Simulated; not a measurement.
## Energy of ZnS along a shift of atoms along one path

System: ZnS (Cm, 8 atoms in the cell).
Method: DFT r2SCAN, scalar-relativistic, plane waves, PAW, no spin polarisation.

The 8 runs differ only in the geometry, by a shift of atoms along one path in a fixed cell. The shift s is measured from run 5: Zn1 moves along the Cartesian direction (−0.71, 0.71, 0.00). The structure derives from an entry of the Crystallography Open Database.

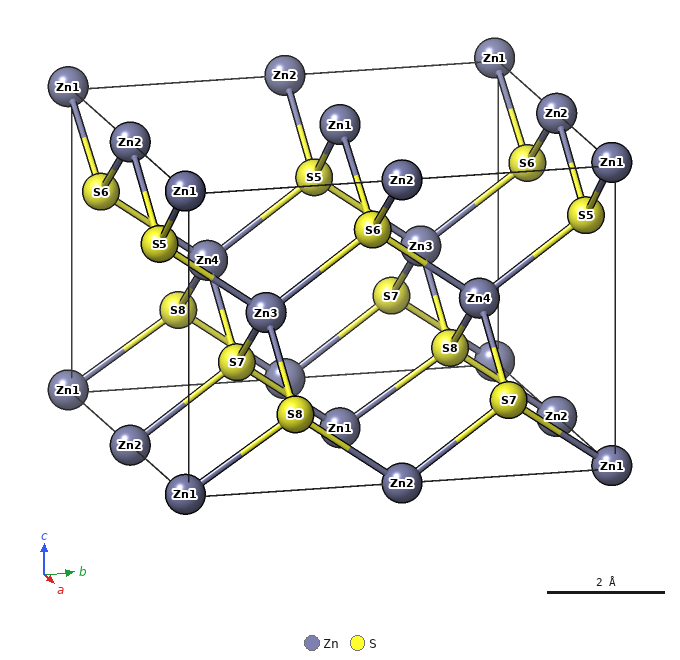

Figure 1. The structure of run 5 (ball-and-stick view of the cell 2 times as large as that of the calculation, set on its symmetry axes, seen slightly off an axis; atoms are numbered from 1 in the order of the input). An atom can appear more than once, as a periodic image.

### Input of run 5
```yaml
crystal:
  lattice:
    - [5.3890263884, 0.0, 0.0]
    - [0.0, -5.3890263884, 0.0]
    - [0.0, 0.0, -5.3890263884]
  atoms:
    - { symbol: Zn, position: [-0.0295227773, -0.0295227773, 0.0] }
    - { symbol: Zn, position: [0.5, 0.5, 0.0] }
    - { symbol: Zn, position: [0.5, 0.0, 0.5] }
    - { symbol: Zn, position: [0.0, 0.5, 0.5] }
    - { symbol: S, position: [0.75, 0.75, 0.75] }
    - { symbol: S, position: [0.25, 0.25, 0.75] }
    - { symbol: S, position: [0.25, 0.75, 0.25] }
    - { symbol: S, position: [0.75, 0.25, 0.25] }
basis:
  ecutwfc: 500
kpoints:
  mp_grid: { grid: [4, 4, 4] }
hamiltonian:
  xc: r2scan
scf:
  occupations: { method: gaussian, width: 0.05 }
output:
  forces: true
  stress: true
  eigenvalues: true
```

Command:
```bash
dft run input.yaml --threads 1 --pin off --max-ram 2560MiB --backend cpu --events-out ev --progress --plain --runs-dir out
```

Run 3 differs from it as follows:
```diff
-    - { symbol: Zn, position: [-0.0295227773, -0.0295227773, 0.0] }
+    - { symbol: Zn, position: [-0.0177136664, -0.0177136664, 0.0] }
```

### Results, with one run withheld

| run | shift s of Zn1 (Å) | free energy per atom, from the lowest run given (meV) | pressure (GPa) | gap on the mesh (eV) | force along the path (eV/Å) |
| --- | --- | --- | --- | --- | --- |
| 1 | −0.6750 | 97.81 | 2.04 | 2.43 | 4.086 |
| 2 | −0.3150 | 0.00 | 0.08 | 2.68 | 0.629 |
| 3 | −0.0900 | ? | ? | ? | ? |
| 4 | −0.0450 | 10.82 | 0.31 | 2.65 | −1.307 |
| 5 | 0.0000 | 19.21 | 0.48 | 2.63 | −1.679 |
| 6 | 0.0900 | 42.68 | 0.96 | 2.57 | −2.518 |
| 7 | 0.1350 | 58.17 | 1.27 | 2.53 | −2.994 |
| 8 | 0.1800 | 76.45 | 1.63 | 2.48 | −3.516 |

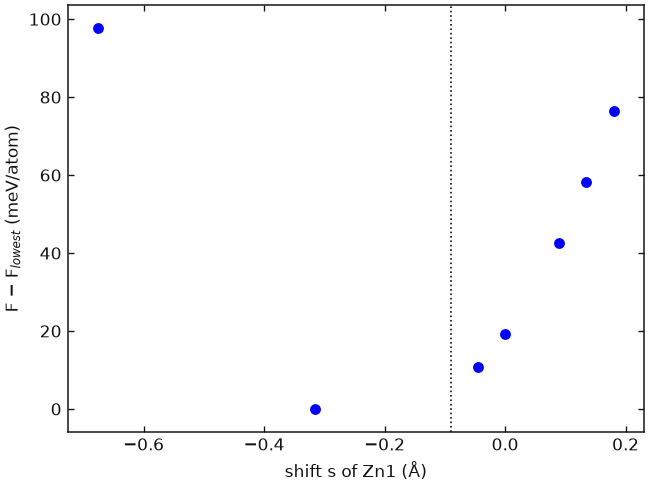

Figure 2. Free energy per atom of the runs given; the dotted line marks run 3.

Estimate the energy of run 3 from the others.

A cubic polynomial in the coordinate, fitted to the 7 runs given, misses them by at most 0.60 meV per atom. With x = s + 0.0900, it reads F = 3.4557 + 128.29 x + 511.47 x² + 28.248 x³ (meV per atom). At run 3 it gives 3.46 meV per atom, and the run itself gives 4.46. The slope of the fit gives a force −dF/ds of −1.026 eV/Å along the path (summed over the atoms that move), and the printed forces give −0.959 eV/Å. The fit has its minimum at s = −0.2167 Å. The gap on the mesh lies between 2.43 eV (run 1) and 2.68 eV (run 2); run 3 has 2.67 eV. These are gaps of this functional on this mesh, which can miss the band edges; they aren't the measured gap.

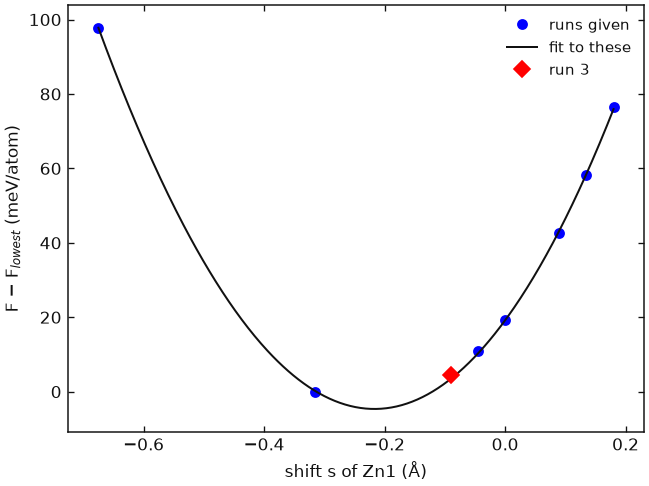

Figure 3. The fit and the withheld run.

### Output, shortened to warnings, some set-up lines, iterations and results (run 3)
```
Basis set: ecut = 500 eV, 3911 PW (Γ), exchange–correlation on 160×160×160 points (64 copies of the dense FFT grid, shifted against one another)
Symmetry: 2 space group operations
k-points: 24 of 64 (time reversal used)
Initial density: superposition of atomic densities (neutral atoms: chi_scale 0, normalization atom), corrected by the library's trained network
[...]
SCF iter   1: F=—  HF=-16933.745698 eV  |F-HF|=—  |Δ(HF+E_count)|=         —  Δρ=1.54e-2  dr2=1.87e-1  dr2_τ=2.68e-2  ethr=1.77e-3  ⟨swp⟩=9.5  Hψ=5314  notcnv=0
SCF iter   2: F=—  HF=-16933.744028 eV  |F-HF|=—  |Δ(HF+E_count)|=   1.67e-3  Δρ=2.35e-3  dr2=5.13e-3  dr2_τ=1.08e-3  ethr=2.59e-4  ⟨swp⟩=2.7  Hψ=2204  notcnv=0  defer=73
SCF iter   3: F=—  HF=-16933.737492 eV  |F-HF|=—  |Δ(HF+E_count)|=   6.54e-3  Δρ=3.24e-3  dr2=7.62e-3  dr2_τ=5.92e-5  ethr=7.12e-6  ⟨swp⟩=2.0  Hψ=1874  notcnv=0  defer=49
SCF iter   4: F=—  HF=-16933.736860 eV  |F-HF|=—  |Δ(HF+E_count)|=   6.32e-4  Δρ=6.65e-4  dr2=3.80e-4  dr2_τ=1.59e-5  ethr=7.12e-6  ⟨swp⟩=2.2  Hψ=1706  notcnv=0  defer=49
SCF iter   5: F=—  HF=-16933.736909 eV  |F-HF|=—  |Δ(HF+E_count)|=   4.89e-5  Δρ=1.58e-4  dr2=3.29e-5  dr2_τ=8.96e-7  ethr=5.27e-7  ⟨swp⟩=2.2  Hψ=1877  notcnv=0  defer=49
SCF iter   6: F=—  HF=-16933.736924 eV  |F-HF|=—  |Δ(HF+E_count)|=   1.45e-5  Δρ=8.77e-5  dr2=7.60e-6  dr2_τ=6.02e-8  ethr=4.58e-8  ⟨swp⟩=2.0  Hψ=1702  notcnv=0  defer=49
SCF iter   7: F=—  HF=-16933.736920 eV  |F-HF|=—  |Δ(HF+E_count)|=   3.75e-6  Δρ=2.53e-5  dr2=8.34e-7  dr2_τ=6.32e-9  ethr=1.06e-8  ⟨swp⟩=2.0  Hψ=1750  notcnv=0  defer=49
SCF iter   8: F=-16933.736921 eV  HF=-16933.736921 eV  |F-HF|=2.25e-8  |Δ(HF+E_count)|=   6.66e-7  Δρ=8.04e-6  dr2=9.24e-8  dr2_τ=1.40e-9  ethr=1.39e-10  ⟨swp⟩=7.9  Hψ=5131  …
SCF 1 converged in 8 iterations: F = -16933.736921 eV  dr2 = 9.24e-8
SCF converged after 8 iterations
Free energy (F): -16933.736921 eV
Harris-Foulkes:  -16933.736921 eV  (|F-HF|=2.25e-8)
Internal energy: -16933.736921 eV  (E = F + TS)
E sigma→0 (E₀):  -16933.736921 eV
Fermi energy:    6.981090 eV
--- Per-component energies (eV) ---
  E_band       = -4.893653
  E_kinetic    = 950.389747
  E_local      = -8169.006438  (includes V_loc(G=0)·N_el)
  E_nonlocal   = 2586.246518
  E_hartree    = 3427.418338
  E_xc         = -863.287730
  E_vxc        = -593.107070  (∫ρ·V_xc dr)
  E_paw        = -9839.411004  (= ΣΔE_a)
  E_vpaw       = -1663.614461  (= ΣTr[D̂ρ^β])
  E_aug_tail   = -0.000253  (compensation charges beyond the density's cutoff)
  E_vtau       = 29.353247  (kinetic-family band-sum trace: ∫τ·v_τ [+ j·A + Jᵃ·Aᵃ] dr)
  E_ewald      = -5024.916557
  E_core_change = -1.169542  (= ΣΔE_core)
  E_smearing   = -0.000000  (= −TS)
  E_closure    = 0.000000  (closes the sum)
  Σ components = -16933.736921   (vs F -16933.736921, Δ=0.00e0)
--- Forces (eV/Å), atoms counted from 1 ---
  atom   1  Zn     0.67813820    -0.67813820    -0.21643277
  atom   2  Zn    -0.11748804     0.11748804     0.00351245
  atom   3  Zn    -0.11703478    -0.13949062    -0.00189326
  atom   4  Zn     0.13949062     0.11703478    -0.00189326
  atom   5  S     -0.35592534     0.35592534     0.36680902
  atom   6  S     -0.19955038     0.19955038    -0.17740790
  atom   7  S     -0.02846508    -0.00083866     0.01365387
  atom   8  S      0.00083866     0.02846508     0.01365387
  max |Σ_I F_I| component: 3.85e-6 eV/Å
--- Stress (GPa, compression-positive) ---
        0.133564      -0.210625      -0.579453
       -0.210625       0.133564       0.579453
       -0.579453       0.579453       0.251918
  P = ⅓ Tr σ = 0.1730 GPa (1.730 kbar)
```

Cost: 8 timed runs behind this (r2SCAN single point; inputs of 8 atoms) needed 29 to 41 s of wall time each (median 35 s), on one thread of Intel Xeon at 2.7 GHz. The hosts were shared, so the times are rough. The program was a development build.
